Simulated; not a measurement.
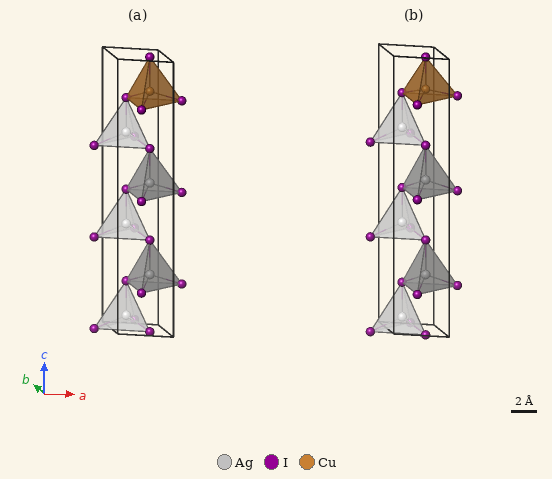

The structure of a crystal of CuAg5I6 (set up in P3m1) before (left) and after (right) a relaxation, at one scale.

A polyhedral model of the cell of the calculation, seen slightly off an axis.

Case: superlattice of 5 and 1 planes along [0 0 1].

Theory: DFT PBE, scalar-relativistic, plane waves, PAW. (plane-wave cutoff 420 eV; k-point mesh 6 × 6 × 2; occupations gaussian; smearing width 0.02 eV; no spin polarisation; cell and atoms relaxed; force threshold 0.01 eV/Å; at most 45 steps)

> Describe what moved and what it gained.

After 4 accepted moves (5 points after the start) the energy has fallen by 0.168 eV per cell of the calculation. Largest force component: 0.67 eV/Å at the start, 0.0037 eV/Å at the end. The pressure goes from 0.20 to 0.00 GPa. The SCF was repeated once at an unchanged geometry on a basis and grid sized afresh for the cell, which shifted the energy by 0.1 meV per cell of the calculation at most. An I atom moves most relative to the cell: 0.25 Å along −c. Largest moves by element: I 0.25 Å, Ag 0.22 Å, Cu 0.03 Å. The volume changes by −0.1 %, with a = b 4.621 → 4.595 Å (−0.6 %), c 22.675 → 22.919 Å (+1.1 %). Among the contacts that change: Cu–I 2.832 → 2.641 Å, Cu–I 2.831 → 2.748 Å, Ag–I 2.831 → 2.857 Å. Among the angles between lasting bonds that change: Cu–I–Ag 109.5° → 105.1°, I–Cu–I 109.5° → 105.1°, I–Cu–I 109.4° → 113.5°. The space group stays P3m1 (No. 156).

Timing: the PBE cell relaxation behind this (12 atoms in its input) needed 11 min of wall time on 2 threads of Arm Neoverse N1, with a peak memory of 1.2 GiB. Launch command: `dft run input.yaml --threads 2 --pin off --max-ram 5120MiB --backend cpu --events-out ev --progress --plain --runs-dir out`. The host was shared, and the program was a development build.
